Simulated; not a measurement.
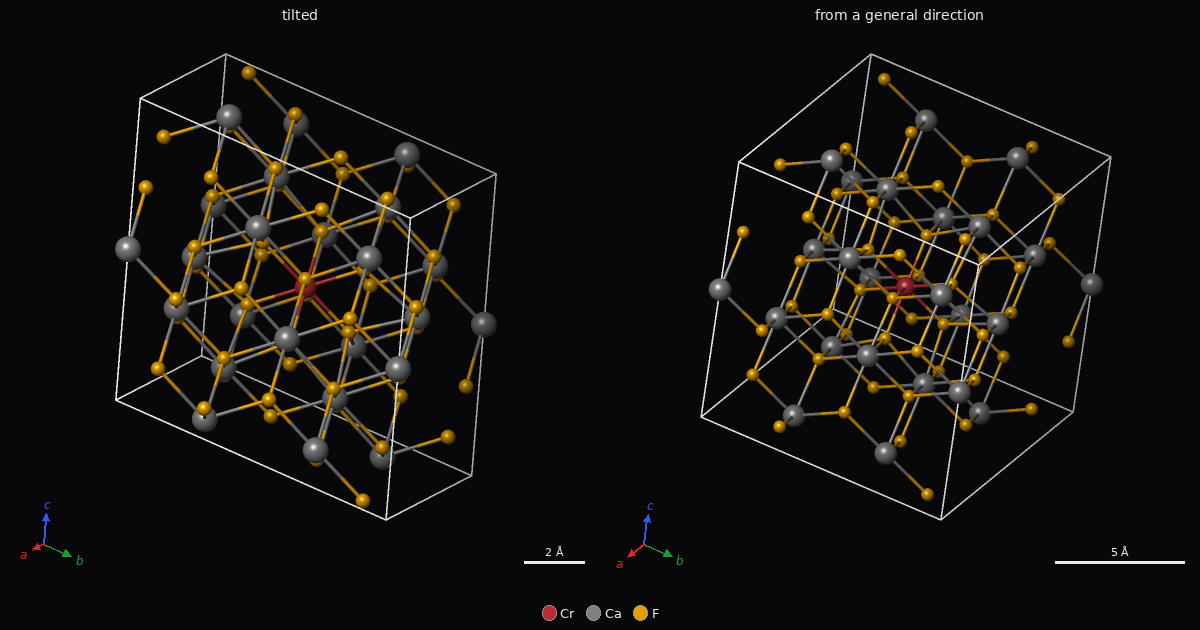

The image is a ball-and-stick drawing of a crystal, viewed slightly off an axis and from a general direction. The wireframe shows the supercell. The host is CaF2, in a cell of 60 sites, and the cell carries a charge of +1.

Question: Describe the defect.

Answer: Chromium on a calcium site (a substitutional impurity). It is bonded to eight F in a cubic arrangement at about 2.2 Å.

Calculation details: unnamed code, DFT PBE, scalar-relativistic, plane waves, PAW; plane-wave cutoff 420 eV, k-grid 1×1×1, Gaussian smearing of 0.01 eV, collinear spins.

Question: Is the defect magnetic?

Answer: Yes, a net moment of 3.0 μB per cell in this solution.

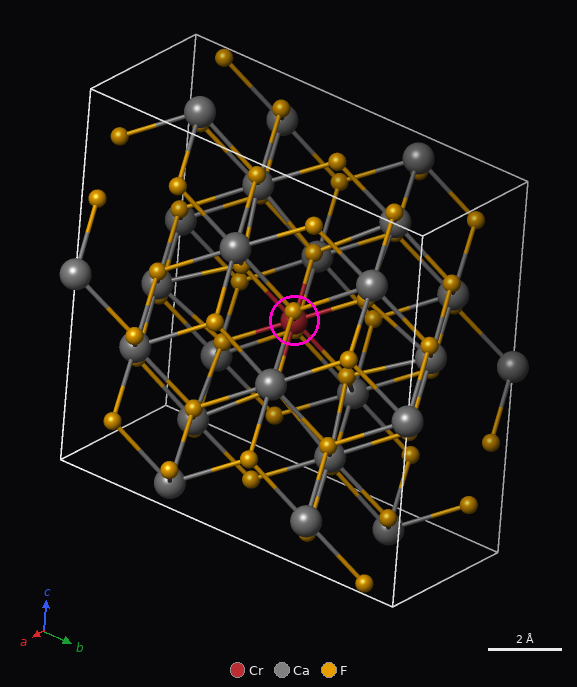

The same cell with a ring at the defect's site.

The atoms were relaxed in the host's cell with DFT PBE, scalar-relativistic, plane waves, PAW.

Time and hardware: the PBE relaxation behind this (60 atoms in its input) took 67 s of wall time on 4 threads of Intel Xeon at 2.5 GHz (Skylake/Cascade Lake), with a peak memory of 1.7 GiB. The machine was shared with other jobs. The program was a development build.
